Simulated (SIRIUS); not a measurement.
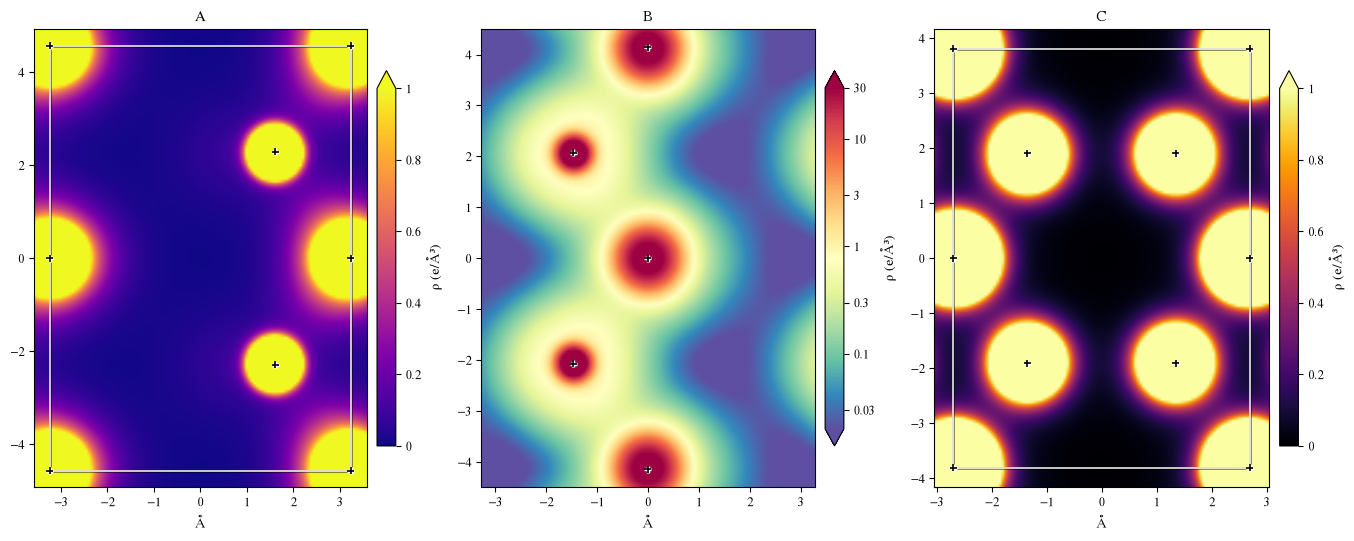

The electron density of 3 systems, each on a plane through atoms (crosses mark nuclei in the plane).

Level of theory: Kohn-Sham DFT of a periodic cell, PBE, all-electron FP-LAPW (SIRIUS).

System 1: InP, the (101) plane of the conventional cell. Space group F-43m.

```
CELL_PARAMETERS angstrom
5.86100 0.00000 0.00000
0.00000 0.00000 -5.86100
0.00000 5.86100 0.00000
ATOMIC_POSITIONS crystal
In 0.50000 0.50000 0.00000
In 0.00000 0.50000 0.50000
In 0.00000 0.00000 0.00000
In 0.50000 0.00000 0.50000
P 0.75000 0.75000 0.25000
P 0.25000 0.75000 0.75000
P 0.25000 0.25000 0.25000
P 0.75000 0.25000 0.75000
```

System 2: MgTe, the (110) plane of the conventional cell. Space group F-43m; a cell that goes back to a database of computed crystals (as listed there, or changed since), not necessarily the ambient phase.

```
Te Mg
1.0
     6.46400    0.00000    0.00000
     0.00000    0.00000   -6.46400
     0.00000    6.46400    0.00000
Te Mg
4 4
Direct
  0.25000 0.75000 0.25000
  0.75000 0.75000 0.75000
  0.75000 0.25000 0.25000
  0.25000 0.25000 0.75000
  0.50000 0.50000 0.00000
  0.00000 0.50000 0.50000
  0.00000 0.00000 0.00000
  0.50000 0.00000 0.50000
```

System 3: CdF$_{2}$, the (110) plane of the conventional cell. Space group Fm-3m.

```
Cd F
1.0
     5.38800    0.00000    0.00000
     0.00000    5.38800    0.00000
     0.00000    0.00000    5.38800
Cd F
4 8
Direct
  0.00000 0.00000 0.00000
  0.50000 0.50000 0.00000
  0.50000 0.00000 0.50000
  0.00000 0.50000 0.50000
  0.75000 0.25000 0.25000
  0.25000 0.75000 0.25000
  0.25000 0.25000 0.75000
  0.75000 0.75000 0.75000
  0.25000 0.25000 0.25000
  0.75000 0.75000 0.25000
  0.75000 0.25000 0.75000
  0.25000 0.75000 0.75000
```

**Which map belongs to which system?**

Panel A is system 2, MgTe: the plane holds Te and Mg. Mg–Te (2.80 Å): ρ at the midpoint is about 0.31 e/Å³. Panel B is system 1, InP: the plane holds In and P. In–P (2.54 Å): ρ is about 0.46 e/Å³ halfway. Panel C is system 3, CdF$_{2}$: the plane holds Cd and F. Cd–F (2.33 Å): ρ at the midpoint is about 0.31 e/Å³.

Wall time of the runs: PBE band structure (2 atoms), 83 s; PBE single point (2 runs, 2 to 3 atoms), 49 s to 3.4 min each. They ran on one thread of Arm Neoverse V1 or Arm Neoverse V2. The times give a sense of scale, and aren't a controlled comparison. The hosts were shared with other jobs, which can slow a run.
